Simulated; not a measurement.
The coordinates of a crystal:

```xyz
4
Lattice="3.1130 0.0000 0.0000 -1.5565 2.6959 0.0000 0.0000 0.0000 4.9810" Properties=species:S:1:pos:R:3 pbc="T T T"
Al    0.0000    1.7973    0.0000
Al    1.5565    0.8986    2.4905
N     0.0000    1.7973    1.8928
N     1.5565    0.8986    4.3833
```

What does this file describe?

Chemical formula AlN. It is primitive hexagonal, space group P6_3mc (No. 186). In terms of structure types, this is wurtzite. With Z = 2, the cell contains 2 Al, 2 N. The coordination shell of Al holds four N in a tetrahedral arrangement at 1.89 Å. N sits among four Al in a tetrahedral arrangement at 1.89 Å. The bonds build a three-dimensional framework.

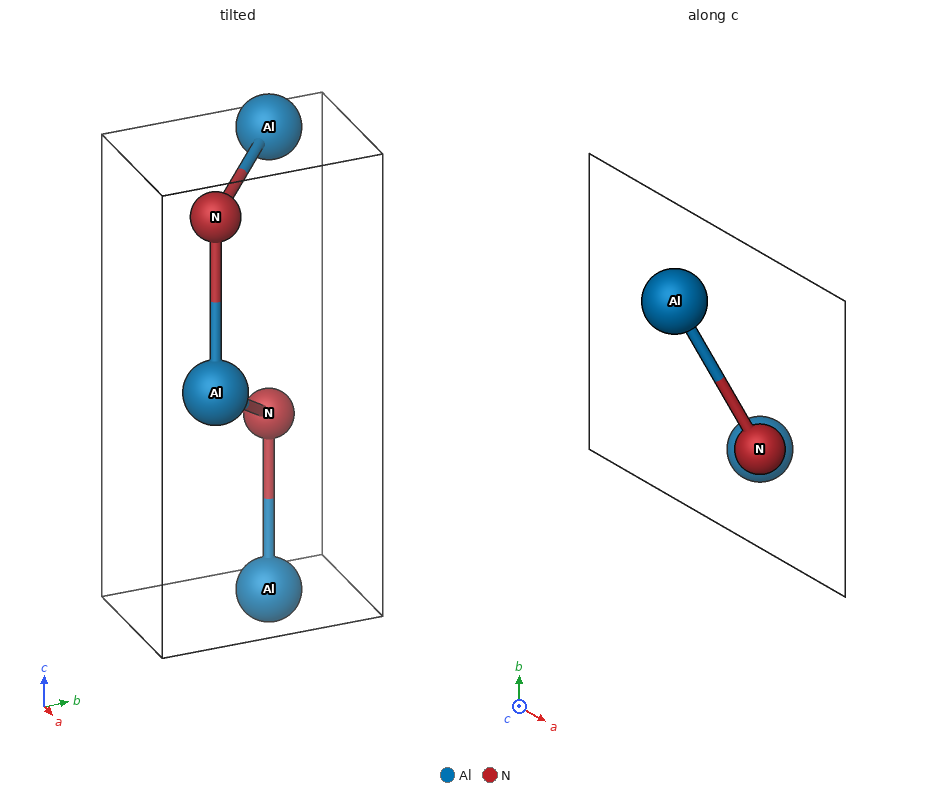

Drawn in the ball-and-stick manner and seen slightly off an axis and along the c axis. Thin lines show the conventional unit cell, with boundary atoms drawn in all their periodic places. Colours: aluminium blue, nitrogen red.

Provenance: a structure as deposited in the Crystallography Open Database. Earlier steps of the study, as a rule a relaxation of our own, may have changed the cell and positions, so they can lie some per cent off the listed ones. The program was used for an electronic-structure calculation on it.

Run time: a run of the PBE single point behind this (4 atoms in its input) needed 1.5 s on one thread of Arm Neoverse V2. Launch command: `dft run input.yaml --threads 1 --pin off --max-ram 2560MiB --backend cpu --events-out ev --progress --plain --runs-dir out`. The host was shared with other jobs. The program was a development build.
